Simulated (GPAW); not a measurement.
GaP, space group P6_3mc (No. 186), a = 3.842 Å, b = 3.842 Å, c = 6.333 Å, α = 90.00°, β = 90.00°, γ = 120.00°

| site | Wyckoff | x | y | z |
| --- | --- | --- | --- | --- |
| Ga | 2b | 0.3333 | 0.6667 | 0.0001 |
| P | 2b | 0.3333 | 0.6667 | 0.3739 |

Source: a cell listed in the Materials Project, as set up for an electronic-structure calculation.

Describe the coordination of Ga.

GaP4: an essentially ideal tetrahedron (coordination number 4, S = 0.00; next best see-saw, S = 9.7). Bonds: 3 × Ga–P 2.36 Å and 1 × Ga–P 2.37 Å. The next neighbour, not counted, lies at 3.84 Å.

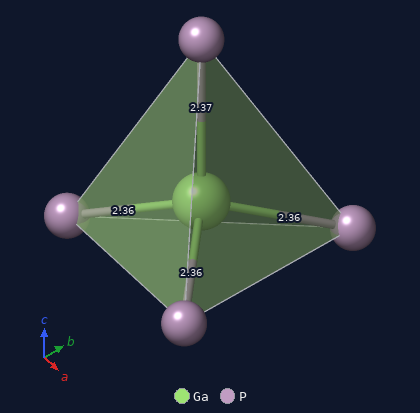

The polyhedron about Ga. Continuous shape measures are computed against ideal polyhedra (0 is ideal; above about 3 the distortion is strong).

Timing: the PBE single point behind this (4 atoms in its input) needed 30 s (wall time) on one thread of Arm Neoverse V1. The host was shared with other jobs.
